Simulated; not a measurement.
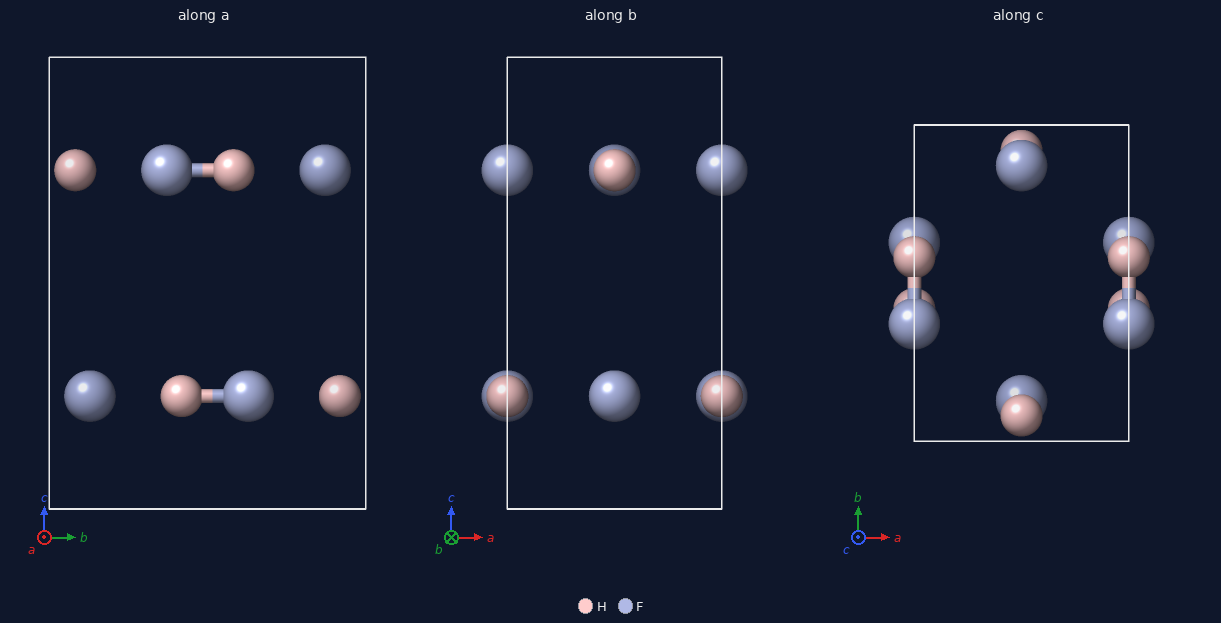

The figure gives a ball-and-stick picture of the atoms, viewed along the a axis, along the b axis and along the c axis. The conventional unit cell is outlined; an atom on or near a face, edge or corner is repeated at each equivalent position.

Connected in the drawing: F–H up to 1.18 Å (cut-off distances).

### What composition does the cell have?

HF. The cell holds 4 H, 4 F, counting shared atoms by their share.

### Identify the space group.

Cmcm (No. 63), with H on 4c and F on 4c.

### What is F bonded to?

One H.

Its origin is a structure listed in the Materials Project. Atoms and cell were optimised with DFT PBE, scalar-relativistic, plane waves, PAW.

Timing: the PBE cell relaxation behind this (4 atoms in its input) took 5.8 s of wall time on one thread of Arm Neoverse V2. The host was shared, so the time is rough. The program was a development build.
